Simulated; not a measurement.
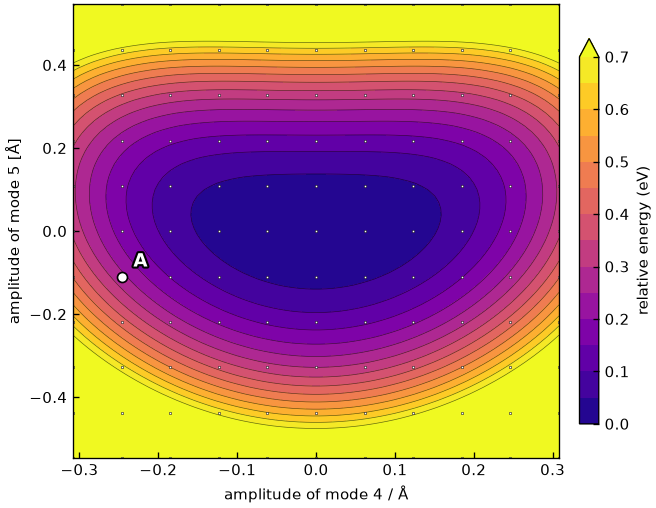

LiNbO3 (C2/m, No. 12; 10 atoms in the cell). The energy is mapped over two normal modes frozen in (zone-centre modes of the 10-atom cell of this scan). The first coordinate is: amplitude of mode 4 (67 cm⁻¹), largest displacement; the second: amplitude of mode 5 (181 cm⁻¹), largest displacement. Nothing is relaxed (the cell and all other modes fixed). The grid has 11 × 11 points; 66 points were computed and 55 follow by symmetry. Points are written as (first, second). Energies: eV per cell, counted from the lowest grid point. The calculation used DFT PBEsol, scalar-relativistic, plane waves, PAW. Settings: cutoff 520 eV, k-mesh 6×6×6, gaussian smearing 0.05 eV, no spin polarisation.

The picture shows filled contours, dots at the grid points, one colour for all values above the top of the scale, the point A. Between grid points the surface is interpolated.

**Which way does the force act at A, and how strong is it?**

A, at (−0.246 Å, −0.109 Å), is not a stationary point. The computed force is 2.4 eV for each Å towards larger values of the first coordinate and 1.1 eV for each Å towards larger values of the second coordinate.

PAW datasets: the set soft_1.

Time and hardware: the run behind this (10 atoms in its input) took 8.8 min (wall time) on 4 threads of AMD EPYC 7R43 (Zen 3). Command: `dft run input.yaml --threads 4 --pin off --max-ram 8192MiB --backend cpu --events-out ev --progress --plain --runs-dir out`. The host was shared, so the time is rough. The program was a development build.
